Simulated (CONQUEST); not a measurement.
# Run report: SrHg, density-of-states run

SrHg (Pm-3m, 2 atoms in the cell), computed with Kohn-Sham DFT of a periodic cell, LDA-PZ, PseudoDojo NC LDA, no spin polarisation (CONQUEST 1.3).

The structure derives from an entry of the Crystallography Open Database. It belongs to a series of runs on one base structure; here: volume scaled by 0.92.

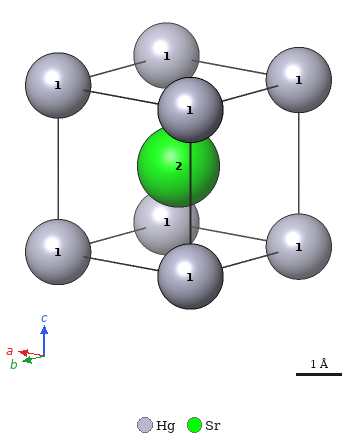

Figure 1. The structure as given in the input (spheres-only view of the cell of the calculation, seen at an oblique angle; atoms are numbered from 1 in the order of the input).

Input
```
IO.Title SrHg
IO.Coordinates coords.dat
IO.FractionalAtomicCoords F
IO.Iprint 2
IO.Iprint_init 1
General.NumberOfSpecies 2
General.PseudopotentialType hamann
General.FunctionalType 1
General.DifferentFunctional T
AtomMove.TypeOfRun static
AtomMove.FullStress T
Grid.GridCutoff 100
DM.SolutionMethod diagon
Diag.MPMesh T
Diag.GammaCentred T
Diag.MPMeshX 5
Diag.MPMeshY 5
Diag.MPMeshZ 5
Diag.kT 0.00183747
minE.SCTolerance 1e-6
SC.MaxIters 100
IO.AtomChargeOutput T
IO.writeDOS T
IO.write_proj_DOS T
IO.DumpChargeDensity T
IO.DumpTotPot T
%block ChemicalSpeciesLabel
1 200.590 Hg
2 87.620 Sr
%endblock
```

Machine: 1 thread of Intel Xeon @ 2.50GHz (Skylake/Cascade Lake), 16 GiB of memory available, shared host.

Launch command:
```bash
Conquest, then PostProcessCQ with the Process lines added to Conquest_input
```

What the program printed
```
Simulation cell dimensions:     7.2690 a0 x     7.2690 a0 x     7.2690 a0

      Atomic coordinates (a0)
         Atom         X         Y         Z  Species
            1    0.0000    0.0000    0.0000        1
            2    3.6345    3.6345    3.6345        2

         Monkhorst-Pack mesh:   5 x   5 x   5 gamma-centred
        This calculation includes non-local pseudopotentials,
         with a maximum core radius of     10.09830799

    Job title: SrHg
    Job to be run: static calculation

    Ground state search:
      Support functions represented with PAO basis
      1:1 PAO to SF mapping
      Non-spin-polarised electrons
      Solving for the K matrix using diagonalisation
      Using Fermi-Dirac smearing

    Integration grid size:     36 x   36 x   36

    Integration grid spacing:  0.202 a0 x 0.202 a0 x 0.202 a0

    Number of species:  2
    --------------------------------------------------------
    |   #  mass (au)  Charge (e)  SF Rad (a0)  NSF  Label  |
    --------------------------------------------------------
    |   1    200.590      20.000        6.865   19  Hg     |
    |   2     87.620      10.000       10.500   14  Sr     |
    --------------------------------------------------------
          SCF tolerance:                 0.00000100
          SCF iterations:               100

    The functional used will be LDA PZ81

           radial cut-off to be used is taken to be max PAO cut-off radius for this species:    6.540870

           greatest ang. mom. for making density from PAOs:  2

           radial cut-off to be used is taken to be max PAO cut-off radius for this species:   10.098308

           greatest ang. mom. for making density from PAOs:  2
    Minimum blocs/proc is      729. Maximum blocs/proc is      729
    set_atom_dens: In set_atomic_density, electrons :      30.000000000000
 matrix_size & matrix_size_padH =           33          33

    Screened ion int: energy:    -155.071773767798 Ha

    new_SC_potl: Starting.  Tolerance:  0.10000E-05

    PulayMixSC: Starting Pulay mixing, A_up =  0.500 A_dn =  0.500
    PulayMixSC: Spin non-polarised calculation.
          Harris-Foulkes Energy            :      -201.023815519895891 Ha
          GroundState Energy (E-(1/2)TS)   :      -201.024006350079958 Ha
          Free Energy (E-TS)               :      -201.024197180263997 Ha
          DFT Total Energy                 :      -200.980473891684710 Ha
          Total number of electrons        :        29.999999999999901
    PulayMixSC: Pulay iteration     1 residual:              0.25787E-02
          Harris-Foulkes Energy            :      -201.008692447010077 Ha
          GroundState Energy (E-(1/2)TS)   :      -201.008883083408051 Ha
          Free Energy (E-TS)               :      -201.009073719806025 Ha
          DFT Total Energy                 :      -201.005339855159747 Ha
          Total number of electrons        :        30.000032372352642
    PulayMixSC: Pulay iteration     2 residual:              0.79743E-03
          Harris-Foulkes Energy            :      -201.007290473684066 Ha
          GroundState Energy (E-(1/2)TS)   :      -201.007480888393445 Ha
          Free Energy (E-TS)               :      -201.007671303102825 Ha
          DFT Total Energy                 :      -201.007273339826725 Ha
          Total number of electrons        :        30.000042304685923
    PulayMixSC: Pulay iteration     3 residual:              0.20536E-03
          Harris-Foulkes Energy            :      -201.007282494035167 Ha
          GroundState Energy (E-(1/2)TS)   :      -201.007472919835351 Ha
          Free Energy (E-TS)               :      -201.007663345635507 Ha
          DFT Total Energy                 :      -201.007277433633078 Ha
          Total number of electrons        :        30.000056625846270
    PulayMixSC: Pulay iteration     4 residual:              0.30616E-04
          Harris-Foulkes Energy            :      -201.007280917424680 Ha
          GroundState Energy (E-(1/2)TS)   :      -201.007471363317705 Ha
          Free Energy (E-TS)               :      -201.007661809210731 Ha
          DFT Total Energy                 :      -201.007280107837431 Ha
          Total number of electrons        :        30.000058363487259
    PulayMixSC: Pulay iteration     5 residual:              0.10335E-04
          Harris-Foulkes Energy            :      -201.007280071516391 Ha
          GroundState Energy (E-(1/2)TS)   :      -201.007470517451054 Ha
          Free Energy (E-TS)               :      -201.007660963385746 Ha
          DFT Total Energy                 :      -201.007280065486896 Ha
          Total number of electrons        :        30.000059031554205
    PulayMixSC: Pulay iteration     6 residual:              0.10026E-05
          Harris-Foulkes Energy            :      -201.007279990136510 Ha
          GroundState Energy (E-(1/2)TS)   :      -201.007470435326866 Ha
          Free Energy (E-TS)               :      -201.007660880517193 Ha
          DFT Total Energy                 :      -201.007279989918032 Ha
          Total number of electrons        :        30.000057123347055
    PulayMixSC: Pulay iteration     7 residual:              0.19236E-06
    PulayMixSC: Reached SCF tolerance of  0.19236E-06 after      7 iterations
      | Number of electrons      =        30.000057
      |* band energy as 2Tr[K.H] =       -37.791610240794448 Ha
      |  screened ion-ion energy =      -155.071773767798447 Ha
      |  Ha correction           =         1.188595667545732 Ha
      |  XC correction           =        -9.332488994114289 Ha
      | GS Energy as E-(1/2)TS   =      -201.007470435326866 Ha
      | Free Energy as E-TS      =      -201.007660880517193 Ha
      |* Harris-Foulkes energy   =      -201.007279990136510 Ha
      |* DFT total energy        =      -201.007279989918032 Ha
      |  estimated accuracy      =        -0.000000000218478 Ha
    get_E_and_F: Change in energy during last step of electronic optimisation:  0.81380E-07

    BIBLIOGRAPHY: Please consider citing the following references in the conquest.bib file

    CONQUEST:         Bowler2002pt, Miyazaki2004, Nakata2020
    Basis:            Bowler2019
    DM:               Bowler:2006xr
    Pseudopotentials: Hamann2013, Bowler2019
    XC functional:    Perdew1981

    Warnings written to file Conquest_warnings; please check
```

File coords.dat
```
    7.2689993612     0.0000000000     0.0000000000
    0.0000000000     7.2689993612     0.0000000000
    0.0000000000     0.0000000000     7.2689993612
2
  0.0000000000   0.0000000000   0.0000000000 1 T T T
  3.6344996806   3.6344996806   3.6344996806 2 T T T
```

File PostProcessCQ.log
```
CONQUEST charge density conversion and STM image simulation

D. R. Bowler (UCL) and A. Nakata (NIMS)

  Creating projected density of states (pDOS); also generating DOS

  Calculating density of states (DOS)
    Reading k-points from eigenvalues file, not setting from input file
    Fermi level:     -0.18717 Ha   (=    -5.093 eV)
  Reading bands between   -0.100E+13Ha and    0.100E+13Ha
  Bands     1 to    33 were written out by CONQUEST
  DOS lower limit set by user:     -0.63720 Ha
  DOS upper limit set by user:      0.16280 Ha
  Sigma set by user:     0.003000 Ha
  Dividing DOS into   301 bins of width     0.002747 Ha
 iDOS_low is    8.0000000000000053
  DOS between      -0.649 Ha and Ef integrates to       14.000 electrons
  DOS between      -0.649 Ha and       0.175 Ha integrates to       27.427 electrons

  Calculating projected density of states (DOS)
    Resolving in l
    Producing pDOS for all atoms in cell
  Opening block file: hilbert_make_blk.dat
  Original run on        1 processors
  Results of integrating pDOS between      -0.649 and       0.175 Ha (electrons per atom).
       Atom       Total        l=0        l=1        l=2
          1      11.950      1.379      0.681      9.890
          2       2.050      0.395      0.651      1.005
  Integrated pDOS:      14.000 electrons
```

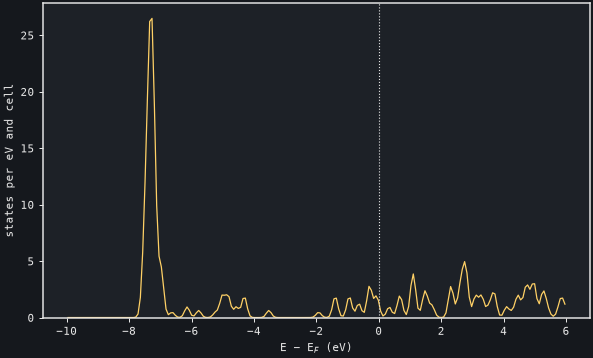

Figure 2. Density of states from the levels on the mesh of the run, whose fine structure reflects that mesh, with energies from the Fermi level of the run. At the top of the window the curve may fall because the computed bands end.

Summary

| quantity | value |
| --- | --- |
| outcome | converged |
| space group (tolerance 0.01 Å) | Pm-3m (221) |
| electrons treated | 30 |
| free energy | −5469.6971 eV |
| Fermi energy of the self-consistent step | −5.093 eV |
| gap on the k-point mesh | none (metallic) |
| wall time | 36 s |
| peak memory | 0.38 GiB |

Notes

Further notes kept with the run: read_and_write: Functional in input file differs to pseudopotential but proceeding: 1 -1012. Spin–orbit coupling is left out, which matters for Hg.
